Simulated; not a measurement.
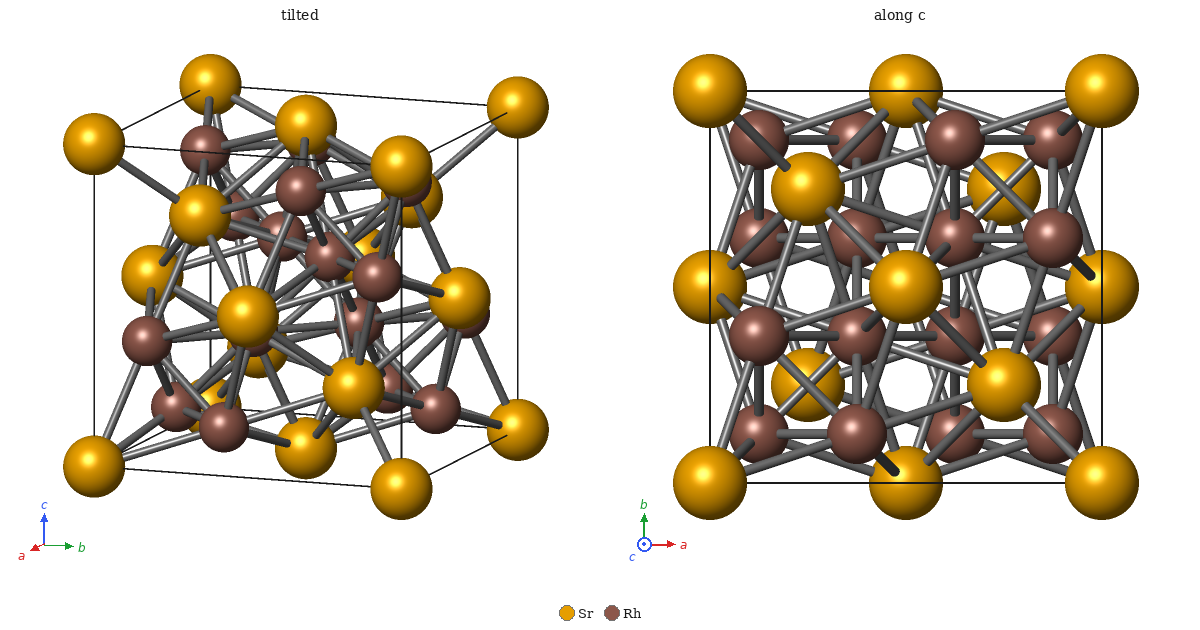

An orthographic ball-and-stick view of the structure, slightly off an axis and along the c axis. The frame is the conventional unit cell; atoms at its boundary are shown with their periodic copies. Cell: a = 7.69 Å, b = 7.69 Å, c = 7.69 Å, α = 90.00°, β = 90.00°, γ = 90.00°.

Starting structure: a structure as deposited in the Crystallography Open Database. Earlier steps of the study may have refined or changed the cell and positions. A calculation with the program used it as input.

Question: What is this?

Answer: The material is SrRh2. The structure has Fd-3m (No. 227) symmetry and a face-centred cubic lattice. It belongs to the family called cubic Laves phase (C15, MgCu₂ type). Content of the cell: 8 Sr, 16 Rh (Z = 8). Sr bonds to twelve Rh and four Sr (about 3.2 Å to Rh, 3.3 Å to Sr). The neighbours of Rh are six Sr and six Rh (about 3.2 Å to Sr, 2.7 Å to Rh). The bonds build a three-dimensional framework.

All computed values are from DFT r2SCAN, scalar-relativistic, plane waves, PAW. Settings: a cutoff energy of 500 eV, k-points about 0.18 Å⁻¹ apart, Gaussian smearing of 0.1 eV, no spin polarisation.

Question: Predict the gap.

Answer: No gap: in this calculation bands cross the Fermi level.

Question: What charge does Bader's analysis assign to each element?

Answer: Sr +1.29 e; Rh -0.64 e.

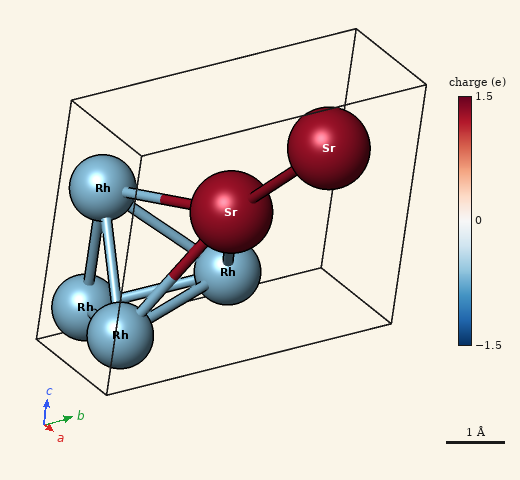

The atoms coloured by those charges. The run's cell of 6 atoms is drawn, so axes and origin can differ from the first picture.

Question: Can this geometry be taken as optimised?

Answer: Yes. All forces vanish to within 0.01 eV/Å. The pressure is 0.0 GPa, close to zero.

Time and hardware: the r2SCAN single point behind this (6 atoms in its input) needed 57 s on one thread of Intel Xeon 6975P-C (Granite Rapids). Launch command: `dft run input.yaml --threads 1 --pin off --max-ram 2560MiB --backend cpu --events-out ev --progress --plain --runs-dir out`. The host was shared, so the time is rough. The program was a development build.
